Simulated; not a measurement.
**GaP: geometry relaxation (part 2 of 3)**

The same run, continued: GaP (2 atoms in the cell); DFT PBEsol, scalar-relativistic, plane waves, PAW, spin-polarised; cutoff 420 eV, 1×1×28 k-mesh, Gaussian smearing of 0.05 eV, collinear spins. The structure derives from an entry of the Crystallography Open Database. It belongs to a series of runs on one base structure; here: strip chain of atoms.

Geometry of the input (Å; fractional positions):
```
10.9000  0.0000  0.0000
0.0000  9.3000  0.0000
0.0000  0.0000  2.2466
Ga 0.4125  0.5000  0.0000
P  0.5875  0.5000  0.5000
```

**Log, continued**
```
SCF iter   1: F=—  HF=-4481.439498 eV  |F-HF|=—  |Δ(HF+E_count)|=         —  Δρ=1.88e-4 (↑1.88e-4 ↓1.88e-4)  dr2=1.02e-5  dr2_m=2.44e-12  M=-0.000 μB ∫|m|=0.000 μB  β_m=0.30  ethr=1.39e-6  ⟨swp⟩=4.3  Hψ=4350  notcnv=0
preconditioner: auto → Resta (q_TF=auto, 1.763 Å⁻¹)  ε∞=1.5  [insulator: Δε(μ)=0.316 eV  Ē_g=14.204 eV  σ=0.050 eV  W_gap=1.00  n_scr=22 (ndim 8)  ℏωp=10.0 eV  f_vac=0.718  D(μ)=0.00/eV (n_scr^D=0)  ε∞_Penn≈1.5  vacuum switching on, ρ_ref=1.5e-2 e/Å³]
spin=Collinear: Resta preconditioning applied to the charge; magnetization (m = ρ↑ − ρ↓) channel mixes plain (no charge-response kernel on spin).
SCF iter   2: F=—  HF=-4481.443497 eV  |F-HF|=—  |Δ(HF+E_count)|=   4.00e-3  Δρ=1.32e-4 (↑1.32e-4 ↓1.32e-4)  dr2=4.22e-6  dr2_m=1.55e-12  M=-0.000 μB ∫|m|=0.000 μB  β_m=0.55  ethr=5.65e-8  ⟨swp⟩=2.2  Hψ=646  notcnv=0
SCF iter   3: F=—  HF=-4481.449065 eV  |F-HF|=—  |Δ(HF+E_count)|=   5.57e-3  Δρ=2.43e-5 (↑2.43e-5 ↓2.43e-5)  dr2=4.13e-7  dr2_m=2.16e-13  M=-0.000 μB ∫|m|=0.000 μB  β_m=0.66  ethr=2.35e-8  ⟨swp⟩=2.7  Hψ=712  notcnv=0
SCF iter   4: F=—  HF=-4481.449381 eV  |F-HF|=—  |Δ(HF+E_count)|=   3.17e-4  Δρ=5.43e-6 (↑5.43e-6 ↓5.43e-6)  dr2=6.26e-7  dr2_m=4.50e-14  M=-0.000 μB ∫|m|=0.000 μB  β_m=0.66  ethr=2.29e-9  ⟨swp⟩=3.3  Hψ=718  notcnv=0
SCF iter   5: F=—  HF=-4481.449391 eV  |F-HF|=—  |Δ(HF+E_count)|=   1.02e-5  Δρ=1.30e-6 (↑1.30e-6 ↓1.30e-6)  dr2=5.61e-8  dr2_m=1.95e-14  M=-0.000 μB ∫|m|=0.000 μB  β_m=0.57  ethr=2.29e-9  ⟨swp⟩=2.6  Hψ=580  notcnv=0
SCF iter   6: F=—  HF=-4481.449392 eV  |F-HF|=—  |Δ(HF+E_count)|=   9.84e-7  Δρ=2.67e-7 (↑2.67e-7 ↓2.67e-7)  dr2=7.63e-10  dr2_m=7.41e-15  M=-0.000 μB ∫|m|=0.000 μB  β_m=0.66  ethr=3.12e-10  ⟨swp⟩=2.2  Hψ=488  notcnv=0
SCF iter   7: F=—  HF=-4481.449392 eV  |F-HF|=—  |Δ(HF+E_count)|=   2.29e-8  Δρ=9.51e-8 (↑9.51e-8 ↓9.45e-8)  dr2=5.26e-11  dr2_m=3.34e-15  M=-0.000 μB ∫|m|=0.000 μB  β_m=0.66  ethr=4.24e-12  ⟨swp⟩=2.7  Hψ=710  notcnv=0
SCF iter   8: F=—  HF=-4481.449559 eV  |F-HF|=—  |Δ(HF+E_count)|=   1.67e-4  Δρ=4.10e-7 (↑4.10e-7 ↓4.10e-7)  dr2=4.08e-9  dr2_m=8.59e-16  M=-0.000 μB ∫|m|=0.000 μB  β_m=0.66  ethr=1.00e-12  ⟨swp⟩=14.2  Hψ=3383  notcnv=0
SCF iter   9: F=—  HF=-4481.449559 eV  |F-HF|=—  |Δ(HF+E_count)|=  6.54e-10  Δρ=3.90e-7 (↑3.90e-7 ↓3.90e-7)  dr2=3.68e-9  dr2_m=7.86e-16  M=-0.000 μB ∫|m|=0.000 μB  β_m=0.74  ethr=1.00e-12  ⟨swp⟩=1.0  Hψ=420  notcnv=0
SCF iter  10: F=—  HF=-4481.449559 eV  |F-HF|=—  |Δ(HF+E_count)|=   4.64e-9  Δρ=2.38e-7 (↑2.38e-7 ↓2.38e-7)  dr2=1.40e-9  dr2_m=1.09e-14  M=0.000 μB ∫|m|=0.000 μB  β_m=0.86  ethr=1.00e-12  ⟨swp⟩=3.0  Hψ=790  notcnv=0
SCF iter  11: F=—  HF=-4481.449559 eV  |F-HF|=—  |Δ(HF+E_count)|=   2.76e-9  Δρ=2.58e-8 (↑2.58e-8 ↓2.58e-8)  dr2=1.23e-11  dr2_m=1.59e-15  M=0.000 μB ∫|m|=0.000 μB  β_m=0.86  ethr=1.00e-12  ⟨swp⟩=3.0  Hψ=746  notcnv=0
SCF iter  12: F=—  HF=-4481.449559 eV  |F-HF|=—  |Δ(HF+E_count)|=  1.06e-10  Δρ=4.19e-8 (↑4.18e-8 ↓4.19e-8)  dr2=4.20e-11  dr2_m=7.11e-17  M=0.000 μB ∫|m|=0.000 μB  β_m=0.93  ethr=1.00e-12  ⟨swp⟩=6.6  Hψ=1917  notcnv=0  recentre
SCF iter  13: F=—  HF=-4481.449559 eV  |F-HF|=—  |Δ(HF+E_count)|=  5.91e-11  Δρ=2.28e-8 (↑2.28e-8 ↓2.28e-8)  dr2=1.19e-11  dr2_m=7.80e-18  M=0.000 μB ∫|m|=0.000 μB  β_m=0.86  ethr=1.00e-12  ⟨swp⟩=2.0  Hψ=502  notcnv=0
SCF iter  14: F=-4481.449559 eV  HF=-4481.449559 eV  |F-HF|=9.09e-13  |Δ(HF+E_count)|=  2.46e-11  Δρ=4.82e-9 (↑4.82e-9 ↓4.80e-9)  dr2=6.80e-13  dr2_m=1.16e-18  M=0.000 μB ∫|m|=0.000 μB  ethr=1.00e-12  ⟨swp⟩=5.5  Hψ=1437  notcnv=0
the starting moments were not kept: the SCF closed with an absolute magnetisation of 1.2e-9 μB, where they sum to 1 μB in size (2 sites). That is at most 0.1 of that sum. Measured as dr2_m measures the in/out step, that magnetisation stands 1.6e-19 eV from none, at or under the dr2_threshold of 7.2e-12 eV: it is no larger than a step whose dr2_m would equal this threshold.
SCF 7 converged in 14 iterations: F = -4481.449559 eV  dr2 = 6.80e-13
relax step   7: F+E_penalty+E_count = -4481.44955897 eV  Δ(F+E_penalty+E_count) = -1.618e-3 eV  max|allowed force component| = 1.998e-3 eV/Å  Δτ_max = 0.0000 Å  P = +0.002 GPa  Ω = 247.193 Å³  fix = [a, b, alpha, beta, gamma]  reactions: a -0.024, b +0.012 GPa  stress off target by 1.94e-2 GPa on what of the cell is left free  SCF on the basis re-selected at this cell (its energy is not comparable with the rows above)  (14 SCF iters)
```

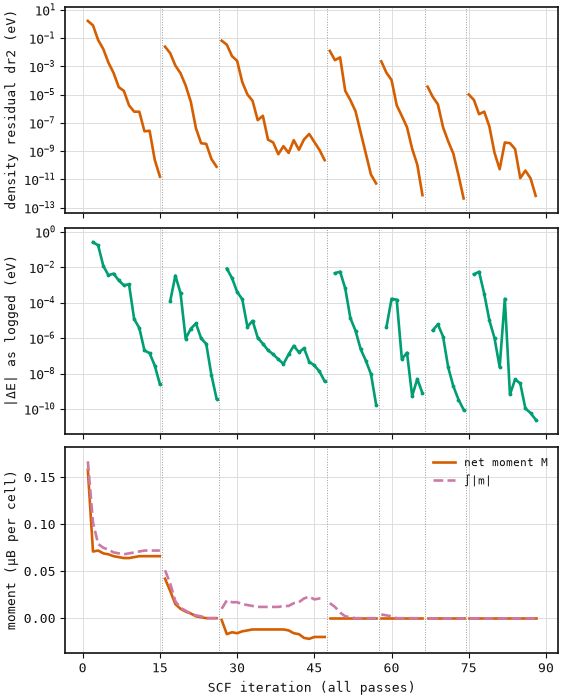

Figure 1. Convergence of the self-consistent field: density residual dr2, size of the energy change and magnetic moment against the SCF iteration. The dotted lines part the SCF passes of the relaxation: geometry steps, rejected trials and re-solves on a re-selected basis. The 7 passes take 8 to 21 iterations each, 88 in all. The net moment goes from 0.2 to 0.0 μB per cell, and ∫|m| falls to zero.

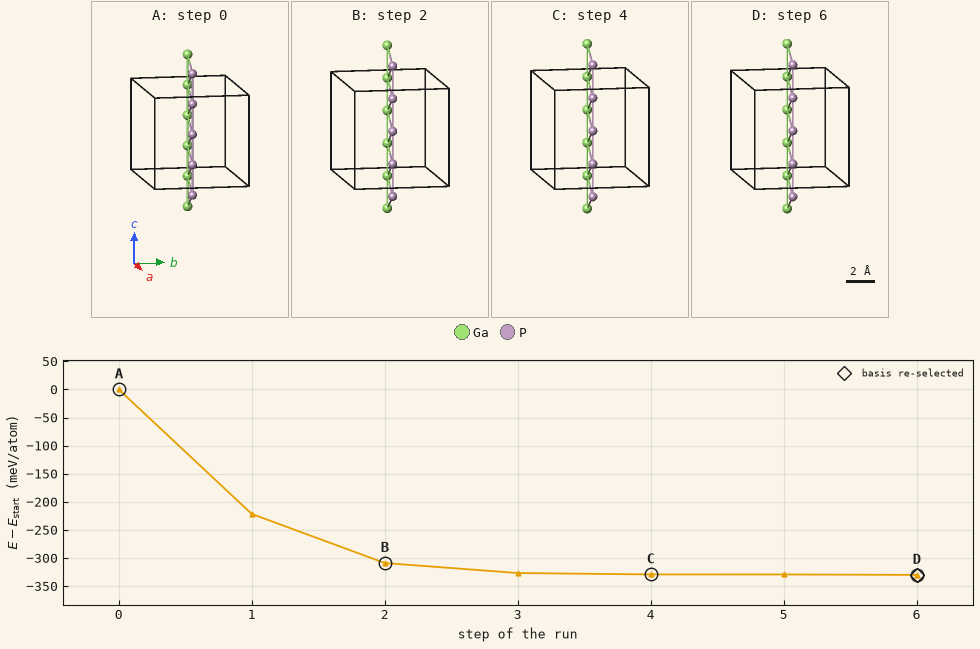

Figure 2. Frames of the relaxation (ball-and-stick view of the 3 repeat of the cell, with the vacuum cut short, with bonded neighbours outside it, seen slightly off an axis) above the curves, on which the letters mark them (the first geometry is step 0 here and step 1 in the log).

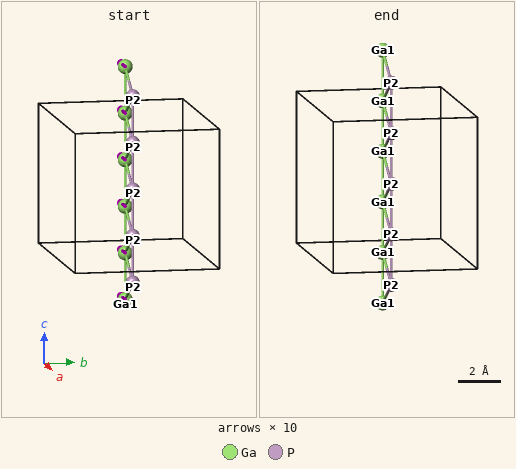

Figure 3. Before (left) and after (right) the relaxation, at one scale (ball-and-stick view of the 3 repeat of the cell, with the vacuum cut short, with bonded neighbours outside it, seen slightly off an axis). The pink arrows give the displacements (without the part carried along by the change of the cell), magnified 10 times. After 5 geometry steps the energy has fallen by 329 meV per atom. The largest force component goes from 3.4 to 0.002 eV/Å. The largest moves relative to the cell, 0.14 Å, are those of Ga1 and P2. Largest moves by element: Ga 0.14 Å, P 0.14 Å. Along the periodic axis the drawn cell goes c 6.740 → 7.316 Å (+8.5 %). Distances before and after: Ga1–P2 2.214 → 2.501 Å, Ga1–Ga1 2.247 → 2.439 Å, P2–P2 2.247 → 2.439 Å. Among the angles that change: P2–Ga1–P2 61.0° → 58.4°, Ga1–P2–Ga1 61.0° → 58.4°. A last SCF at the same geometry on a re-selected plane-wave basis shifts the energy by −0.8 meV per atom. (Atoms are counted from 1 in the order of the input.)

```
basis re-selected at this cell: Δ(F+E_penalty+E_count) = -1.618e-3 eV, ΔP = +0.008 GPa vs the last step (what re-selecting the basis moved, of the pressure what is left beyond the Pulay correction that the steps carried, after the strain that the cell walked since its last selection, with what the two solves' SCF thresholds leave and, on support functions, any second-order correction that the steps lacked; it is no measure of the basis error at this ecutwfc). The dense FFT grid was sized anew with the basis: this SCF ran on 75×64×18 points, the steps before it on 75×64×16, so part of this shift can come from that change (see relax.cell in the input reference). This SCF's stress stands 1.94e-2 GPa from its target on what of the cell is left free (relax.cell.stress_tol is 3.00e-2 GPa) and its largest allowed force component is 2.00e-3 eV/Å (relax.f_tol is 1.00e-2 eV/Å): within both
WARN: The output density's exchange-correlation potential varies sharply where the density is thin. Do not read a vacuum level from v_tot or v_xc, or from such a field of the output density. On a cell that repeats whose density bears no net charge and no dipole along the vacuum's axis use v_es (v_loc + v_h of the components); under efield.dipole_correction with no amplitude use v_es + v_field, which holds any external_charges[].barrier, or the levels of the report's work_function block, which leave it out; under a non-zero efield.amplitude the vacuum is tilted and has no level; on a cell that repeats and bears such a dipole with no correction it is tilted too, and efield.dipole_correction with no amplitude gives each side of its ramp a level where efield: is served; in a cell that repeats whose density bears a net charge (total_charge, or a fill off its count) it is curved and has none; of a slab under crystal.periodic whose density bears no net charge use v_es, which has a level on each side, short of where the two are joined; of another it falls or rises all the way out and has none; of a slab beside external_charges read slab_vacuum_level instead, which it has where they leave it neutral. The grid or the basis barely resolves most such structure, and the values can differ between equally converged runs; as a rule a tighter scf.convergence.dr2_threshold does not remove it. Where the density itself ripples (under the LDA too) a higher basis.ecutwfc lessens it. The files hold the spikes' plane waves up to the density's cutoff. Files: v_tot_of_output_density and the like, and their columns of v_z.tsv (output.write_potential); v_xc_of_output_density and the like, and their columns of v_comp_z.tsv (output.write_potential_components). Measured: with its Gaussian average of σ = 0.25 Å subtracted twice, the exchange-correlation potential is over 0.1 eV at 3256 of the grid points where the equally averaged density (valence and model cores) is under 1e-3 e/Å³, and 0.902 eV at the most among them, at an averaged density of 7.1e-6 e/Å³. The input density's (outcome.potential() and, of a run that writes arrays, v_tot and v_xc) is over 0.1 eV, so measured, at 3253 points of its own thin density, 0.902 eV at the most. See output.write_potential in the manual, Limitations
SCF converged after 14 iterations
Magnetization: 0.0000 μB (9.0000 up, 9.0000 down)
Absolute magnetization: 0.0000 μB (∫|ρ↑−ρ↓|, with the PAW one-centre terms)
Spin contamination: 0.0000 ħ² per cell (⟨S²⟩ above its minimum at these occupations)
Per-site moments (μB) at R_I (Å): [(-5.943139067987745e-11, 1.0058886500629989), (2.816614934770636e-10, 1.0058886500629989)]
Free energy (F): -4481.449559 eV
Harris-Foulkes:  -4481.449559 eV  (|F-HF|=9.09e-13)
Internal energy: -4481.449559 eV  (E = F + TS)
E sigma→0 (E₀):  -4481.449559 eV
Entropy (-TS):   -0.000000 eV (-0.000 meV/atom)
Fermi energy:    -2.345881 eV
--- Per-component energies (eV) ---
  E_band       = -234.349643
  E_kinetic    = 182.395632
  E_local      = -5076.809635  (includes V_loc(G=0)·N_el)
  E_nonlocal   = 456.807443
  E_hartree    = 2365.212128
  E_xc         = -127.762053
  E_vxc        = -116.113765  (∫ρ·V_xc dr)
  E_paw        = -2498.997594  (= ΣΔE_a)
  E_vpaw       = -411.053435  (= ΣTr[D̂ρ^β])
  E_aug_tail   = -0.000111  (compensation charges beyond the density's cutoff)
  E_ewald      = 216.795558
  E_core_change = 0.909074  (= ΣΔE_core)
  E_smearing   = -0.000000  (= −TS)
  E_closure    = -0.000000  (closes the sum)
  Σ components = -4481.449559   (vs F -4481.449559, Δ=0.00e0)
--- Forces (eV/Å), atoms counted from 1 ---
  atom   1  Ga     0.00199777    -0.00000000     0.00000000
  atom   2  P     -0.00199831     0.00000000     0.00000000
  max |Σ_I F_I| component: 5.31e-7 eV/Å
--- Stress (GPa, compression-positive) ---
       -0.023879       0.000000      -0.000000
        0.000000       0.011906      -0.000000
       -0.000000      -0.000000       0.019445
  P = ⅓ Tr σ = 0.0025 GPa (0.025 kbar)
--- Band table (eV; the first three rows and the last of 30) ---
  k-point 0 ↑: bands = ["-17.9704", "-17.5375", "-17.4542", "-17.2686", "-17.1844", "-14.8644", "-9.8010", "-5.4563", "-5.0425", "-2.0327", "0.7297", "0.9810", "1.9441", "2.6280"]
  k-point 1 ↑: bands = ["-17.9588", "-17.5358", "-17.4534", "-17.2740", "-17.1912", "-14.8338", "-9.7721", "-5.4265", "-5.0107", "-1.9998", "0.7588", "1.0122", "1.9761", "2.6599"]
  k-point 2 ↑: bands = ["-17.9247", "-17.5310", "-17.4510", "-17.2898", "-17.2109", "-14.7423", "-9.6852", "-5.3376", "-4.9156", "-1.9014", "0.8448", "1.1054", "2.0720", "2.7557"]
  k-point 14 ↓: bands = ["-17.6744", "-17.6617", "-17.4265", "-17.3895", "-17.0656", "-9.5806", "-8.2528", "-4.4719", "-2.8981", "-1.2075", "0.1763", "1.7202", "1.9578", "4.7700"]
--- Relaxed structure (6 steps of the walk, 6 accepted, 1 SCFs on fresh bases) ---
  F+E_penalty+E_count = -4481.44955897 eV   max|allowed force component| = 1.998e-3 eV/Å   (the final SCF, on the basis selected at the relaxed cell)
  cell:  # Å, volume = 247.1926 Å³
    - [10.9, 0.0, 0.0]
    - [0.0, 9.3, 0.0]
    - [0.0, 0.0, 2.4385179395466636]
  atoms:
    - { symbol: Ga, position: [0.39983981587666556, 0.5, 0.0] }
    - { symbol: P, position: [0.6001601841233344, 0.5, 0.49999999999999994] }
--- Löwdin populations: 2 sites ---
  site symbol       q [e]    m [muB]
     0     Ga     12.8867    -0.0000
     1      P      4.9729     0.0000
  spilling = 0.007795 (of n_electrons = 18.000000)
```

**File populations.tsv**
```
# site	symbol	l	j	q_up	q_dn
# orbitals = lowdin
# n_electrons = 18.000000
# spilling = 0.007795
0	Ga	0_4S	-	0.680728	0.680728
0	Ga	1_4P	-	0.769324	0.769324
0	Ga	2_3D	-	4.993321	4.993321
1	P	0_3S	-	0.848427	0.848427
1	P	1_3P	-	1.638045	1.638045
```

**Trajectory as extended XYZ (Å, eV, eV/Å), 7 frames, from step=1 to step=7**
```
2
Lattice="10.9000 0.0000 0.0000 0.0000 9.3000 0.0000 0.0000 0.0000 2.2466" Properties=species:S:1:pos:R:3:forces:R:3 step=1 energy=-4480.78964 pressure_GPa=3.41
Ga    4.4963    4.6500    0.0000   -3.3576   0.0000   0.0000
P     6.4037    4.6500    1.1233    3.3576   0.0000   0.0000
2
Lattice="10.9000 0.0000 0.0000 0.0000 9.3000 0.0000 0.0000 0.0000 2.3160" Properties=species:S:1:pos:R:3:forces:R:3 step=2 energy=-4481.23261 pressure_GPa=1.69
Ga    4.4409    4.6500    0.0000   -1.4020   0.0000   0.0000
P     6.4591    4.6500    1.1580    1.4020   0.0000   0.0000
2
Lattice="10.9000 0.0000 0.0000 0.0000 9.3000 0.0000 0.0000 0.0000 2.4097" Properties=species:S:1:pos:R:3:forces:R:3 step=3 energy=-4481.40723 pressure_GPa=0.55
Ga    4.4052    4.6500    0.0000   -0.7025   0.0000   0.0000
P     6.4948    4.6500    1.2049    0.7025   0.0000   0.0000
2
Lattice="10.9000 0.0000 0.0000 0.0000 9.3000 0.0000 0.0000 0.0000 2.4253" Properties=species:S:1:pos:R:3:forces:R:3 step=4 energy=-4481.44290 pressure_GPa=-0.02
Ga    4.3409    4.6500    0.0000    0.2264   0.0000   0.0000
P     6.5591    4.6500    1.2126   -0.2264   0.0000   0.0000
2
Lattice="10.9000 0.0000 0.0000 0.0000 9.3000 0.0000 0.0000 0.0000 2.4359" Properties=species:S:1:pos:R:3:forces:R:3 step=5 energy=-4481.44788 pressure_GPa=0.00
Ga    4.3567    4.6500    0.0000    0.0213   0.0000   0.0000
P     6.5433    4.6500    1.2180   -0.0213   0.0000   0.0000
2
Lattice="10.9000 0.0000 0.0000 0.0000 9.3000 0.0000 0.0000 0.0000 2.4385" Properties=species:S:1:pos:R:3:forces:R:3 step=6 energy=-4481.44794 pressure_GPa=-0.01
Ga    4.3583    4.6500    0.0000    0.0011   0.0000   0.0000
P     6.5417    4.6500    1.2193   -0.0011   0.0000   0.0000
2
Lattice="10.9000 0.0000 0.0000 0.0000 9.3000 0.0000 0.0000 0.0000 2.4385" Properties=species:S:1:pos:R:3:forces:R:3 step=7 energy=-4481.44956 pressure_GPa=0.00
Ga    4.3583    4.6500    0.0000    0.0020   0.0000   0.0000
P     6.5417    4.6500    1.2193   -0.0020   0.0000   0.0000
```

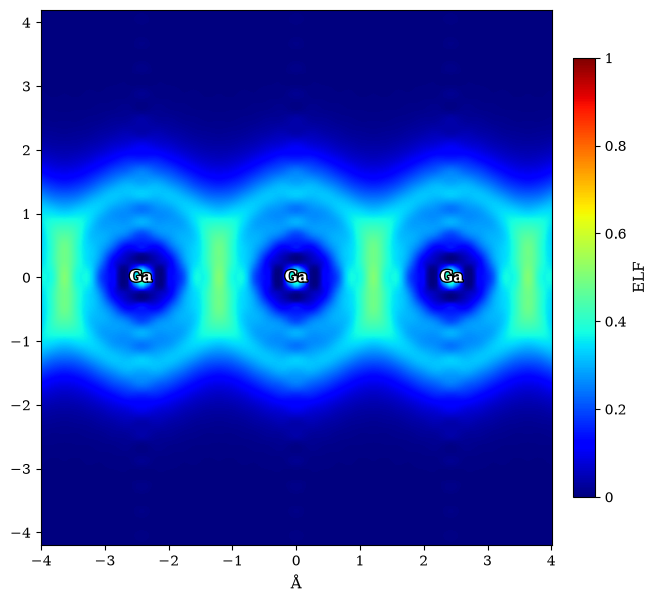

Figure 4. Electron localisation function on the (100) plane of the calculation cell, a cut from vacuum to vacuum. Atoms in the plane: Ga. Ga–Ga (2.44 Å): the ELF is about 0.50 at the midpoint (no localised pair between them). The strong features right at Ga lie inside the PAW spheres (semicore, d or f shells) and say nothing about bonding. The plotted fields are those of the smooth pseudo-waves, so they aren't physical inside the PAW spheres.

The PBEsol cell relaxation behind this (2 atoms in its input) took 23 s on 2 threads of AMD EPYC 9R45 (Zen 5), with a peak memory of 0.55 GiB. Launch command: `dft run input.yaml --threads 2 --pin off --max-ram 5120MiB --backend cpu --events-out ev --progress --plain --runs-dir out`. The host was shared, and the program was a development build.
